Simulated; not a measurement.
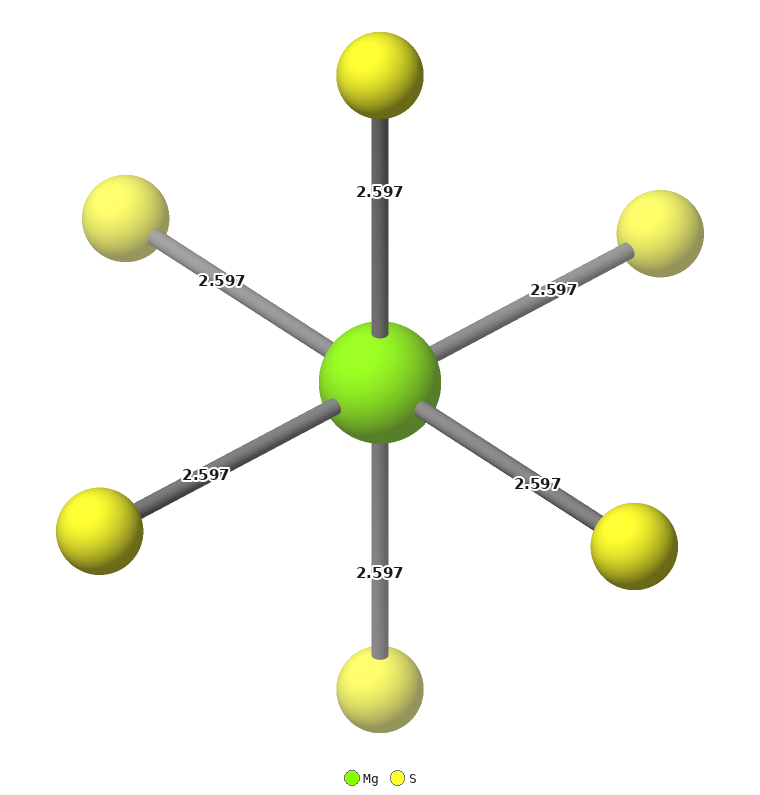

The surroundings of site Mg1 (at 0.000, 0.000, 0.000) in MgS in space group Fm-3m, with bond lengths in Å.

Origin of the cell: the geometry relaxed with DFT, HSE06, plane waves, PAW.

```xyz
8
Lattice="5.1945 0.0000 0.0000 0.0000 5.1945 0.0000 0.0000 0.0000 5.1945" Properties=species:S:1:pos:R:3 pbc="T T T"
Mg    0.0000    0.0000    0.0000
S     2.5972    0.0000    0.0000
Mg    0.0000    2.5972    2.5972
S     2.5972    2.5972    2.5972
Mg    2.5972    0.0000    2.5972
S     0.0000    0.0000    2.5972
Mg    2.5972    2.5972    0.0000
S     0.0000    2.5972    0.0000
```

Bond valence s = exp((R0 − d)/b), R0 fitted to published crystal structures with b = 0.37 Å; R0 in Å: Mg2+–S 2.186.

**Calculate the bond-valence sum of Mg1 from the bonds drawn.**

6 × 0.329 = 1.98 v.u., against a formal valence of 2: a close match.

**And over the whole structure?**

```
site              x, y, z  formal valence  bond-valence sum  difference
 Mg1  0.000, 0.000, 0.000              +2              1.99       -0.01
  S1  0.500, 0.000, 0.000              −2              1.99       -0.01
```

These sums include all anions within 5 Å. The global instability index (root mean square of the differences over all atoms) is 0.01 v.u.: little strain.

Cost: the HSE06 relaxation behind this (2 atoms in its input) took 53 s of wall time on one NVIDIA H100 GPU, with 2 threads of AMD EPYC 7R13 (Zen 3). The host was shared, and the program was a development build.
